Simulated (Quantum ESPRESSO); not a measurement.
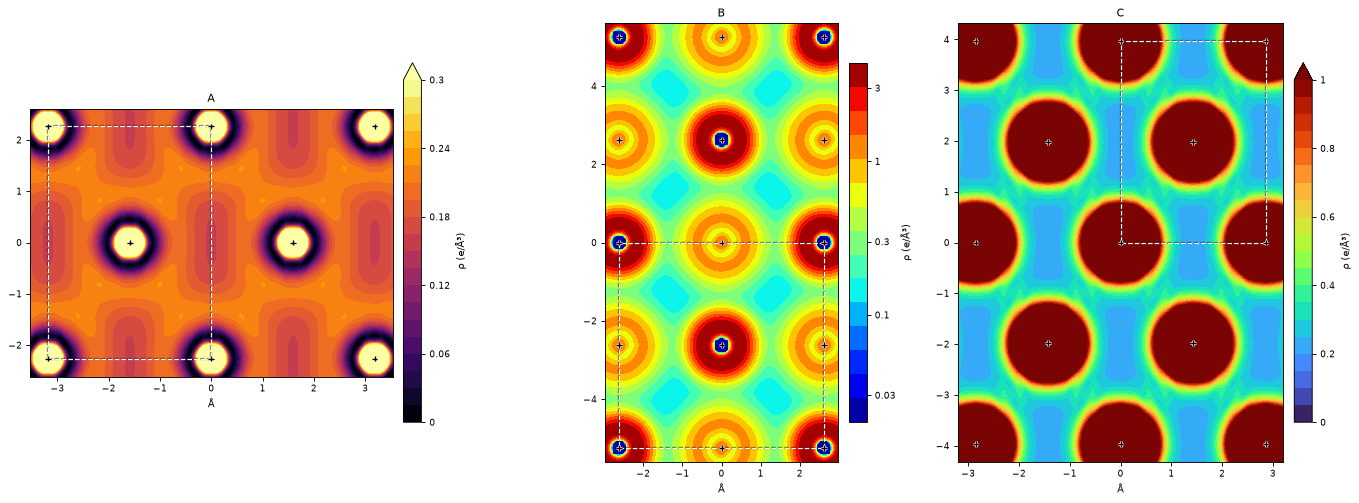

The valence electron density of 3 systems, each on a plane through atoms (crosses mark nuclei in the plane).

All numbers below come from Kohn-Sham DFT of a periodic cell, PBEsol, GBRV 1.5 PBEsol (Quantum ESPRESSO 7.5).

System 1: Cu, the (101) plane of the conventional cell. Space group I4/mmm; a cell that goes back to a database of computed crystals (as listed there, or changed since), not necessarily the ambient phase; computed pressure about 2 GPa in this cell.

```cif
data_structure
_symmetry_space_group_name_H-M 'P 1'
_symmetry_Int_Tables_number 1
_cell_length_a 2.8567
_cell_length_b 2.8567
_cell_length_c 2.7522
_cell_angle_alpha 90.000
_cell_angle_beta 90.000
_cell_angle_gamma 90.000
_cell_volume 22.46
loop_
_atom_site_label
_atom_site_type_symbol
_atom_site_fract_x
_atom_site_fract_y
_atom_site_fract_z
_atom_site_occupancy
Cu1 Cu 0.00000 0.00000 0.00000 1
Cu2 Cu 0.50000 0.50000 0.50000 1
```

System 2: Al, the (011) plane of the conventional cell. Space group I4/mmm; a cell that goes back to a database of computed crystals (as listed there, or changed since), not necessarily the ambient phase.

System 3: ZrS, the (010) plane of the conventional cell. Space group Fm-3m; computed pressure about −7 GPa in this cell.

Question: Which map belongs to which system?

Answer: Panel A is system 2, Al: the plane holds Al. Al–Al (2.77 Å): the density is about 0.22 e/Å³ at the midpoint. Panel B is system 3, ZrS: the plane holds Zr and S. Zr–S (2.62 Å): ρ at the midpoint is about 0.34 e/Å³. Panel C is system 1, Cu: the plane holds Cu. Cu–Cu (2.44 Å): ρ at the midpoint is about 0.3 e/Å³.

Cost: 3 timed runs behind this (PBEsol single point) took 11 to 21 s of wall time each, on 2 MPI ranks of AMD EPYC 7571 or Arm Neoverse V2. The hosts were shared with other jobs.
